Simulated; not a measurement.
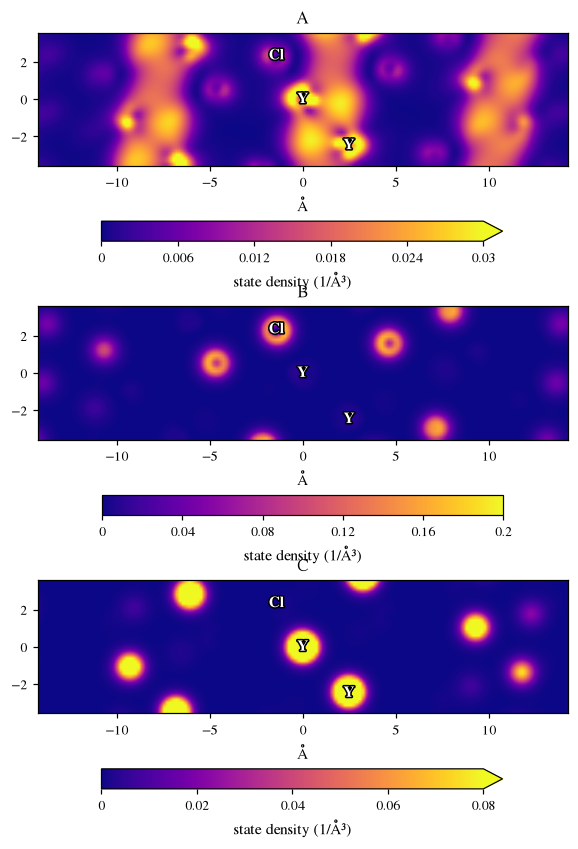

YCl: densities of the states in three energy windows, on the (111) plane of the conventional cell.

Space group R-3m.

Theory: DFT PBE, scalar-relativistic, plane waves, PAW.

In a PAW calculation such maps are meaningful between the atoms, not at the nuclei.

Q: The windows, about the Fermi level, are −23.07 to −22.61 eV, −16.66 to −16.24 eV and −1.2 to 0.0 eV. Which panel shows which?

A: Panel A: −1.2 to 0.0 eV, the filled states just under the Fermi level, mainly Y 4d (75 %) and Y 5s (15 %).
Panel B: −16.66 to −16.24 eV, a separate group of bands (semicore or deep states), mainly Cl 3s (90 %).
Panel C: −23.07 to −22.61 eV, a separate group of bands (semicore or deep states), mainly Y 4p (over 95 %).
The characters are Löwdin shares on a minimal set of atomic orbitals.

Of two timed runs behind this (inputs of 4 atoms), the shorter took 15 s of wall time and the longer 50 s, on one thread of Arm Neoverse V2. The hosts were shared, so the times are rough. The program was a development build.
